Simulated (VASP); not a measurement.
**Run report: MgTe, optical-spectrum calculation (part 2 of 3)**

MgTe (P6₃mc, 4 atoms in the cell); Kohn-Sham DFT of a periodic cell, PBEsol, VASP PAW PBE potentials, recommended, no spin polarisation (VASP 6.6.1); cutoff 520 eV, 7×7×4 k-mesh, Gaussian smearing of 0.02 eV. The structure derives from an entry of the Crystallography Open Database.

Geometry of the input (Å; fractional positions):
```
4.5200  0.0000  0.0000
-2.2600  3.9144  0.0000
0.0000  0.0000  7.3300
Te 0.6667  0.3333  0.8850
Te 0.3333  0.6667  0.3850
Mg 0.6667  0.3333  0.5000
Mg 0.3333  0.6667  0.0000
```

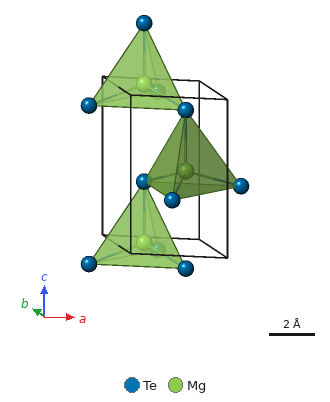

Figure 1. The structure as given in the input (polyhedral view of the cell of the calculation, seen slightly off an axis; polyhedra are completed across the faces of the cell).

## Parts of OUTCAR, continued
```
 -----------------------------------------------------------------------------
  energy-cutoff  :      520.00
  volume of cell :      129.69
      direct lattice vectors                 reciprocal lattice vectors
     4.520000000  0.000000000  0.000000000     0.221238938  0.127732360  0.000000000
    -2.260000000  3.914434825  0.000000000     0.000000000  0.255464721  0.000000000
     0.000000000  0.000000000  7.330000000     0.000000000  0.000000000  0.136425648

 POSITION                                       TOTAL-FORCE (eV/Angst)
 -----------------------------------------------------------------------------------
      2.26000      1.30481      6.48705        -0.000000      0.000000     -0.227141
     -0.00000      2.60962      2.82205         0.000000     -0.000000     -0.227141
      2.26000      1.30481      3.66500        -0.000000     -0.000000      0.227141
     -0.00000      2.60962      0.00000         0.000000      0.000000      0.227141
 -----------------------------------------------------------------------------------
    total drift:                               -0.000000     -0.000000      0.000277

  FREE ENERGIE OF THE ION-ELECTRON SYSTEM (eV)
  ---------------------------------------------------
  free  energy   TOTEN  =       -13.7645873958 eV

  energy  without entropy=      -13.7645873958  energy(sigma->0) =      -13.76458740

 electrical conductivity sigma (Mega S m-1) (frequency dependency in vasprun.xml)
  --------------------------------------------------------------------------------------
       0.000       0.000       0.000
      -0.000       0.000       0.000
       0.000       0.000       0.000

  frequency dependent IMAGINARY DIELECTRIC FUNCTION (independent particle, no local field effects) density-density
     E(ev)      X         Y         Z        XY        YZ        ZX
  --------------------------------------------------------------------------------------------------------------
     0.00000     0.00000     0.00000     0.00000     0.00000     0.00000     0.00000
     0.37834     0.00846     0.00846     0.00909     0.00000    -0.00000    -0.00000
     0.75668     0.01776     0.01776     0.01919    -0.00000    -0.00000    -0.00000
     1.13501     0.02905     0.02905     0.03173    -0.00000    -0.00000    -0.00000
     1.51335     0.04440     0.04440     0.04972    -0.00000    -0.00000    -0.00000
     1.89169     0.06933     0.06933     0.08400    -0.00000    -0.00000    -0.00000
     2.27003     0.13844     0.13844     0.31260    -0.00000    -0.00000    -0.00000
     2.64837     0.99671     0.99671     0.29867    -0.00000    -0.00000    -0.00000
     3.02670     0.34292     0.34292     0.47468    -0.00000    -0.00000    -0.00000
     3.40504     5.13931     5.13931     2.07406    -0.00000    -0.00000     0.00000
     3.78338     6.19866     6.19866     9.84429    -0.00000    -0.00000    -0.00000
     4.16172    11.84798    11.84798    21.72540     0.00000     0.00000     0.00000
     4.54006    21.76576    21.76576    15.81261     0.00000     0.00000     0.00000
     4.91839     5.76851     5.76851     6.98911    -0.00000     0.00000    -0.00000
     5.29673    11.38177    11.38177    11.53671    -0.00000    -0.00000    -0.00000
     5.67507    15.89838    15.89838    10.74695    -0.00000     0.00000    -0.00000
     6.05341     9.63994     9.63994     7.29625    -0.00000     0.00000     0.00000
     6.43174     7.55061     7.55061     5.91485     0.00000     0.00000     0.00000
     6.81008     5.84393     5.84393     6.97510     0.00000     0.00000     0.00000
     7.18842     2.25953     2.25953     3.88093     0.00000     0.00000     0.00000
     7.56676     2.78684     2.78684     3.41707     0.00000     0.00000    -0.00000
     7.94510     2.46728     2.46728     1.99451    -0.00000     0.00000     0.00000
     8.32343     3.37993     3.37993     2.31249    -0.00000    -0.00000    -0.00000
     8.70177     0.96948     0.96948     1.02386    -0.00000     0.00000     0.00000
     9.08011     1.08207     1.08207     1.74693    -0.00000     0.00000     0.00000
     9.45845     1.08516     1.08516     1.05099    -0.00000     0.00000    -0.00000
     9.83679     1.00684     1.00684     1.25650    -0.00000     0.00000    -0.00000
    10.21512     0.87208     0.87208     0.57619     0.00000     0.00000     0.00000
    10.59346     0.55422     0.55422     0.83407     0.00000     0.00000     0.00000
    10.97180     0.41816     0.41816     0.58579     0.00000     0.00000    -0.00000
    11.35014     0.51229     0.51229     0.50209    -0.00000    -0.00000     0.00000
    11.72848     0.37403     0.37403     0.44783     0.00000     0.00000     0.00000
    12.10681     0.32498     0.32498     0.44452     0.00000     0.00000     0.00000
    12.48515     0.51088     0.51088     0.38107     0.00000     0.00000     0.00000
    12.86349     0.55962     0.55962     0.54212    -0.00000    -0.00000     0.00000
    13.24183     0.46955     0.46955     0.34408     0.00000     0.00000     0.00000
    13.62017     0.35483     0.35483     0.27274     0.00000     0.00000     0.00000
    13.99850     0.28296     0.28296     0.25126     0.00000     0.00000     0.00000
    14.37684     0.23406     0.23406     0.33234    -0.00000     0.00000     0.00000
    14.75518     0.25955     0.25955     0.29850    -0.00000     0.00000     0.00000
    15.13352     0.33725     0.33725     0.32246     0.00000    -0.00000     0.00000
    15.51186     0.27474     0.27474     0.18376     0.00000     0.00000    -0.00000
    15.89019     0.29560     0.29560     0.20598    -0.00000     0.00000     0.00000
    16.26853     0.19489     0.19489     0.18689    -0.00000     0.00000     0.00000
    16.64687     0.16809     0.16809     0.14815     0.00000     0.00000     0.00000
    17.02521     0.14485     0.14485     0.17262     0.00000    -0.00000     0.00000
    17.40354     0.16817     0.16817     0.15668    -0.00000    -0.00000     0.00000
    17.78188     0.14760     0.14760     0.18873     0.00000     0.00000    -0.00000
    18.16022     0.12801     0.12801     0.10928     0.00000     0.00000     0.00000
    18.53856     0.16141     0.16141     0.15528     0.00000    -0.00000     0.00000
    18.91690     0.11934     0.11934     0.14720     0.00000     0.00000     0.00000
    19.29523     0.09238     0.09238     0.07944     0.00000     0.00000     0.00000
    19.67357     0.09505     0.09505     0.09128     0.00000     0.00000     0.00000
    20.05191     0.08657     0.08657     0.07255     0.00000     0.00000     0.00000
    20.43025     0.05935     0.05935     0.04922     0.00000     0.00000     0.00000
    20.80859     0.04308     0.04308     0.04615     0.00000     0.00000     0.00000
    21.18692     0.02196     0.02196     0.02502     0.00000     0.00000     0.00000
    21.56526     0.01374     0.01374     0.01265     0.00000     0.00000     0.00000
    21.94360     0.01510     0.01510     0.01438     0.00000     0.00000     0.00000
    22.32194     0.00776     0.00776     0.00802     0.00000     0.00000     0.00000
    22.70028     0.00419     0.00419     0.00379     0.00000     0.00000     0.00000
    23.07861     0.00324     0.00324     0.00478     0.00000     0.00000     0.00000
    23.45695     0.00232     0.00232     0.00237     0.00000     0.00000     0.00000
    23.83529     0.00217     0.00217     0.00238     0.00000     0.00000     0.00000
    24.21363     0.00214     0.00214     0.00202     0.00000     0.00000     0.00000
    24.59197     0.00186     0.00186     0.00182     0.00000     0.00000     0.00000
    24.97030     0.00182     0.00182     0.00178     0.00000     0.00000     0.00000
    25.34864     0.00179     0.00179     0.00158     0.00000     0.00000     0.00000
    25.72698     0.00169     0.00169     0.00162     0.00000     0.00000     0.00000
    26.10532     0.00164     0.00164     0.00146     0.00000     0.00000     0.00000
    26.48366     0.00137     0.00137     0.00141     0.00000     0.00000     0.00000
    26.86199     0.00130     0.00130     0.00148     0.00000     0.00000     0.00000
    27.24033     0.00126     0.00126     0.00127     0.00000     0.00000     0.00000
    27.61867     0.00128     0.00128     0.00138     0.00000     0.00000     0.00000
    27.99701     0.00136     0.00136     0.00126     0.00000     0.00000     0.00000
    28.37534     0.00141     0.00141     0.00115     0.00000     0.00000     0.00000
    28.75368     0.00137     0.00137     0.00103     0.00000     0.00000     0.00000
    29.13202     0.00116     0.00116     0.00097     0.00000     0.00000     0.00000
    29.51036     0.00102     0.00102     0.00120     0.00000     0.00000     0.00000
    29.88870     0.00084     0.00084     0.00097     0.00000     0.00000     0.00000
    30.26703     0.00080     0.00080     0.00085     0.00000     0.00000     0.00000
    30.64537     0.00073     0.00073     0.00072     0.00000     0.00000     0.00000
    31.02371     0.00069     0.00069     0.00069     0.00000     0.00000     0.00000
    31.40205     0.00067     0.00067     0.00068     0.00000     0.00000     0.00000
    31.78039     0.00063     0.00063     0.00063     0.00000     0.00000     0.00000
    32.15872     0.00061     0.00061     0.00060     0.00000     0.00000     0.00000
    32.53706     0.00058     0.00058     0.00058     0.00000     0.00000     0.00000
    32.91540     0.00056     0.00056     0.00056     0.00000     0.00000     0.00000
    33.29374     0.00054     0.00054     0.00054     0.00000     0.00000     0.00000
    33.67208     0.00052     0.00052     0.00052     0.00000     0.00000     0.00000
    34.05041     0.00050     0.00050     0.00050     0.00000     0.00000     0.00000
    34.42875     0.00048     0.00048     0.00048     0.00000     0.00000     0.00000
    34.80709     0.00047     0.00047     0.00046     0.00000     0.00000     0.00000
    35.18543     0.00045     0.00045     0.00045     0.00000     0.00000     0.00000
    35.56377     0.00043     0.00043     0.00043     0.00000     0.00000     0.00000
    35.94210     0.00042     0.00042     0.00042     0.00000     0.00000     0.00000
    36.32044     0.00040     0.00040     0.00040     0.00000     0.00000     0.00000
    36.69878     0.00039     0.00039     0.00039     0.00000     0.00000     0.00000
    37.07712     0.00038     0.00038     0.00038     0.00000     0.00000     0.00000
    37.45546     0.00037     0.00037     0.00036     0.00000     0.00000     0.00000

  frequency dependent      REAL DIELECTRIC FUNCTION (independent particle, no local field effects) density-density
     E(ev)        X           Y           Z          XY          YZ          ZX
  --------------------------------------------------------------------------------------------------------------
     0.00000     6.16878     6.16878     6.27562     0.00000     0.00000     0.00000
     0.37834     6.20052     6.20052     6.30971    -0.00000     0.00000     0.00000
     0.75668     6.29885     6.29885     6.41564    -0.00000     0.00000     0.00000
     1.13501     6.47410     6.47410     6.60594    -0.00000     0.00000     0.00000
     1.51335     6.74813     6.74813     6.90861    -0.00000     0.00000     0.00000
     1.89169     7.16812     7.16812     7.39443    -0.00000     0.00000     0.00000
     2.27003     7.88392     7.88392     8.45458    -0.00000     0.00000     0.00000
     2.64837     7.50365     7.50365     8.16543     0.00000     0.00000     0.00000
     3.02670     9.80670     9.80670    10.49045     0.00000     0.00000     0.00000
     3.40504    12.62115    12.62115     8.66268     0.00000     0.00000     0.00000
     3.78338    12.06458    12.06458    15.65353     0.00000     0.00000     0.00000
     4.16172    17.53796    17.53796    20.80007    -0.00000     0.00000     0.00000
     4.54006    -3.58072    -3.58072     2.02865    -0.00000    -0.00000    -0.00000
     4.91839     0.58741     0.58741     4.49394    -0.00000    -0.00000    -0.00000
     5.29673     2.71675     2.71675    -2.98214    -0.00000    -0.00000     0.00000
     5.67507    -0.04911    -0.04911    -3.61729    -0.00000     0.00000     0.00000
     6.05341    -1.10969    -1.10969     0.57369    -0.00000    -0.00000     0.00000
     6.43174    -3.93655    -3.93655    -2.82412     0.00000    -0.00000    -0.00000
     6.81008    -3.96652    -3.96652    -4.35222    -0.00000     0.00000     0.00000
     7.18842    -4.11557    -4.11557    -3.23897     0.00000    -0.00000    -0.00000
     7.56676    -1.73332    -1.73332    -1.40632    -0.00000    -0.00000    -0.00000
     7.94510    -3.24677    -3.24677    -2.57700    -0.00000    -0.00000     0.00000
     8.32343    -2.75428    -2.75428    -2.82548    -0.00000     0.00000     0.00000
     8.70177    -2.40543    -2.40543    -1.97590     0.00000    -0.00000    -0.00000
     9.08011    -1.68620    -1.68620    -1.57557     0.00000    -0.00000    -0.00000
     9.45845    -1.65384    -1.65384    -1.87498    -0.00000     0.00000    -0.00000
     9.83679    -1.17447    -1.17447    -1.11739     0.00000     0.00000     0.00000
    10.21512    -1.37208    -1.37208    -1.21531     0.00000    -0.00000    -0.00000
    10.59346    -0.79687    -0.79687    -0.74320     0.00000    -0.00000    -0.00000
    10.97180    -0.94002    -0.94002    -0.79345     0.00000    -0.00000    -0.00000
    11.35014    -0.58334    -0.58334    -0.54828     0.00000    -0.00000     0.00000
    11.72848    -0.48226    -0.48226    -0.61633     0.00000    -0.00000     0.00000
    12.10681    -0.27232    -0.27232    -0.23733     0.00000    -0.00000     0.00000
    12.48515    -0.18067    -0.18067    -0.24936     0.00000    -0.00000     0.00000
    12.86349    -0.04786    -0.04786    -0.29578    -0.00000    -0.00000     0.00000
    13.24183    -0.18344    -0.18344    -0.07762     0.00000    -0.00000     0.00000
    13.62017    -0.13967    -0.13967    -0.06555     0.00000    -0.00000     0.00000
    13.99850    -0.04550    -0.04550     0.03353    -0.00000    -0.00000     0.00000
    14.37684    -0.07027    -0.07027     0.12730     0.00000    -0.00000    -0.00000
    14.75518     0.04177     0.04177     0.16266     0.00000    -0.00000     0.00000
    15.13352     0.07671     0.07671     0.07438     0.00000    -0.00000    -0.00000
    15.51186     0.13662     0.13662     0.08755     0.00000     0.00000    -0.00000
    15.89019     0.15520     0.15520     0.21381     0.00000    -0.00000     0.00000
    16.26853     0.16728     0.16728     0.21955     0.00000    -0.00000     0.00000
    16.64687     0.20604     0.20604     0.18925     0.00000    -0.00000     0.00000
    17.02521     0.20570     0.20570     0.24445     0.00000    -0.00000    -0.00000
    17.40354     0.30197     0.30197     0.29534     0.00000    -0.00000    -0.00000
    17.78188     0.29880     0.29880     0.26234     0.00000    -0.00000    -0.00000
    18.16022     0.35673     0.35673     0.36596     0.00000    -0.00000    -0.00000
    18.53856     0.36056     0.36056     0.36347     0.00000    -0.00000     0.00000
    18.91690     0.34120     0.34120     0.31865     0.00000    -0.00000     0.00000
    19.29523     0.42451     0.42451     0.37387     0.00000    -0.00000    -0.00000
    19.67357     0.42613     0.42613     0.44632     0.00000    -0.00000    -0.00000
    20.05191     0.43290     0.43290     0.42270     0.00000    -0.00000     0.00000
    20.43025     0.45616     0.45616     0.47427     0.00000    -0.00000     0.00000
    20.80859     0.46635     0.46635     0.46120     0.00000    -0.00000     0.00000
    21.18692     0.49537     0.49537     0.50930     0.00000    -0.00000     0.00000
    21.56526     0.52252     0.52252     0.53654     0.00000    -0.00000     0.00000
    21.94360     0.54501     0.54501     0.54520     0.00000    -0.00000     0.00000
    22.32194     0.56829     0.56829     0.57146     0.00000    -0.00000     0.00000
    22.70028     0.58931     0.58931     0.59271     0.00000    -0.00000     0.00000
    23.07861     0.60869     0.60869     0.60977     0.00000    -0.00000     0.00000
    23.45695     0.62588     0.62588     0.62828     0.00000    -0.00000     0.00000
    23.83529     0.64158     0.64158     0.64412     0.00000    -0.00000     0.00000
    24.21363     0.65577     0.65577     0.65818     0.00000    -0.00000     0.00000
    24.59197     0.66897     0.66897     0.67138     0.00000    -0.00000     0.00000
    24.97030     0.68115     0.68115     0.68343     0.00000    -0.00000     0.00000
    25.34864     0.69257     0.69257     0.69486     0.00000    -0.00000     0.00000
    25.72698     0.70326     0.70326     0.70545     0.00000    -0.00000     0.00000
    26.10532     0.71316     0.71316     0.71538     0.00000    -0.00000     0.00000
    26.48366     0.72277     0.72277     0.72502     0.00000    -0.00000     0.00000
    26.86199     0.73188     0.73188     0.73374     0.00000    -0.00000     0.00000
    27.24033     0.74034     0.74034     0.74212     0.00000    -0.00000     0.00000
    27.61867     0.74842     0.74842     0.75029     0.00000    -0.00000     0.00000
    27.99701     0.75619     0.75619     0.75777     0.00000    -0.00000     0.00000
    28.37534     0.76343     0.76343     0.76516     0.00000    -0.00000     0.00000
    28.75368     0.77012     0.77012     0.77175     0.00000    -0.00000     0.00000
    29.13202     0.77671     0.77671     0.77851     0.00000    -0.00000     0.00000
    29.51036     0.78273     0.78273     0.78466     0.00000    -0.00000     0.00000
    29.88870     0.78895     0.78895     0.79081     0.00000    -0.00000     0.00000
    30.26703     0.79475     0.79475     0.79625     0.00000    -0.00000     0.00000
    30.64537     0.80038     0.80038     0.80190     0.00000    -0.00000     0.00000
    31.02371     0.80570     0.80570     0.80718     0.00000    -0.00000     0.00000
    31.40205     0.81080     0.81080     0.81225     0.00000    -0.00000     0.00000
    31.78039     0.81570     0.81570     0.81710     0.00000    -0.00000     0.00000
    32.15872     0.82039     0.82039     0.82176     0.00000    -0.00000     0.00000
    32.53706     0.82490     0.82490     0.82623     0.00000    -0.00000     0.00000
    32.91540     0.82923     0.82923     0.83053     0.00000    -0.00000     0.00000
    33.29374     0.83340     0.83340     0.83466     0.00000    -0.00000     0.00000
    33.67208     0.83741     0.83741     0.83864     0.00000    -0.00000     0.00000
    34.05041     0.84127     0.84127     0.84247     0.00000    -0.00000     0.00000
    34.42875     0.84499     0.84499     0.84616     0.00000    -0.00000     0.00000
    34.80709     0.84858     0.84858     0.84972     0.00000    -0.00000     0.00000
    35.18543     0.85204     0.85204     0.85315     0.00000    -0.00000     0.00000
    35.56377     0.85538     0.85538     0.85647     0.00000    -0.00000     0.00000
    35.94210     0.85860     0.85860     0.85967     0.00000    -0.00000     0.00000
    36.32044     0.86171     0.86171     0.86275     0.00000    -0.00000     0.00000
    36.69878     0.86472     0.86472     0.86574     0.00000    -0.00000     0.00000
    37.07712     0.86763     0.86763     0.86863     0.00000    -0.00000     0.00000
    37.45546     0.87045     0.87045     0.87142     0.00000    -0.00000     0.00000
```

Launch command: `mpirun -np 1 vasp_std > vasp.out`.
